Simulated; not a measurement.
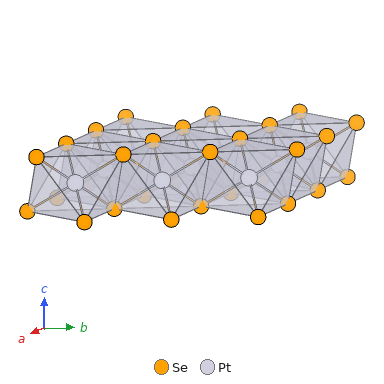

System: PtSe₂ (a slab or sheet, periodic in two directions). The picture shows the slab (repeated in the plane, vacuum cut away).

Structure:
```
CELL_PARAMETERS angstrom
3.70690 0.00000 0.00000
-1.85340 3.21020 0.00000
0.00000 0.00000 31.12160
ATOMIC_POSITIONS crystal
Se 0.66667 0.33333 0.45743
Pt 0.00000 0.00000 0.50000
Se 0.33333 0.66667 0.54257
```

Input of one of the runs behind the figure:
```
crystal:
  lattice:
    - [3.7810034578, 0.0, 0.0]
    - [-1.8905017289, 3.2102402414, 0.0]
    - [0.0, 0.0, 31.1216233429]
  atoms:
    - { symbol: Se, position: [0.6666666667, 0.3333333333, 0.4574342816] }
    - { symbol: Pt, position: [0.0, 0.0, 0.5] }
    - { symbol: Se, position: [0.3333333333, 0.6666666667, 0.5425657184] }
  periodic: [true, true, false]
basis:
  ecutwfc: 420
kpoints:
  mp_grid: { grid: [12, 12, 1] }
  band_path:
    path:
      - [0, 0, 0]
      - [0.5, 0, 0]
      - [0.3333333333333, 0.3333333333333, 0]
      - [0, 0, 0]
    npoints: 8
hamiltonian:
  xc: pbe
  dispersion: d3bj
scf:
  occupations: { method: gaussian, width: 0.02 }
output:
  forces: true
  stress: true
  eigenvalues: true
  write_density: true
  write_potential: true
  elf: true
  volumetric_format: npy
relax:
  adjacent_minimum: "off"
  f_tol: 0.01
  max_steps: 40
```

Launched with:
```bash
dft run input.yaml --threads 2 --pin off --max-ram 5120MiB --backend cpu --events-out ev --progress --plain --runs-dir out
```

Calculation: a free-standing sheet under strain in its plane, atoms relaxed at each strain, energy counts from the given unstrained cell, the sheet is isolated along c, plane waves with PAW datasets, Γ-centred k mesh. Level: PBE with D3(BJ), no spin polarisation.

```tsv
setting	value
wave cutoff	420 eV
k mesh	12×12×1
occupations	Gaussian
smearing width	0.02 eV
boundary	isolated
strain kind	along x
```

Describe the result: the energy change against strain. The strain takes the values −2, 0, 2, 5 %.

The energy rises on both sides of the starting structure, which is therefore the lowest of these points. The energy change is 10.86 meV/cell at strain −2 % and 66.07 meV/cell at 5 %; the lowest computed point is at strain 0 % (0.00 meV/cell), and no other minimum shows.

| strain (%) | energy change (meV/cell) |
| --- | --- |
| −2 | 10.86 |
| 0 | 0.00 |
| 2 | 10.76 |
| 5 | 66.07 |

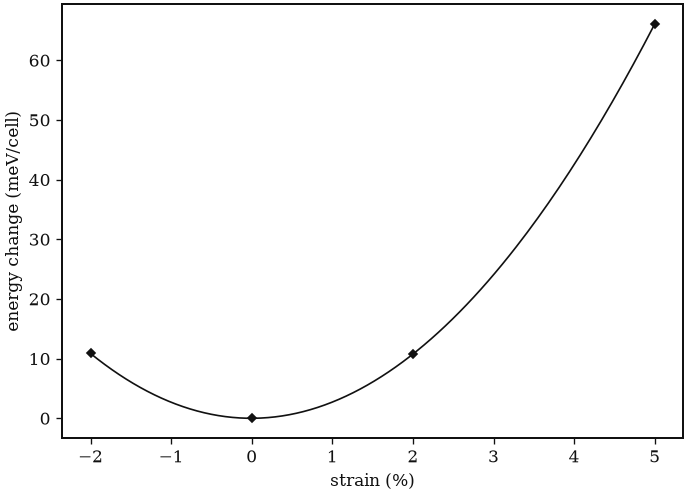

Keep in mind: xc potential rough in thin density.

Wall-clock times with 3 atoms in the input: PBE+D3(BJ) relaxation (3 runs), 58 to 72 s each on 2 threads of Arm Neoverse V2; PBE+D3(BJ) cell relaxation, 72 s on 2 threads of Arm Neoverse N1. Each time covers all that its run computed. The hosts were shared, and the program was a development build.
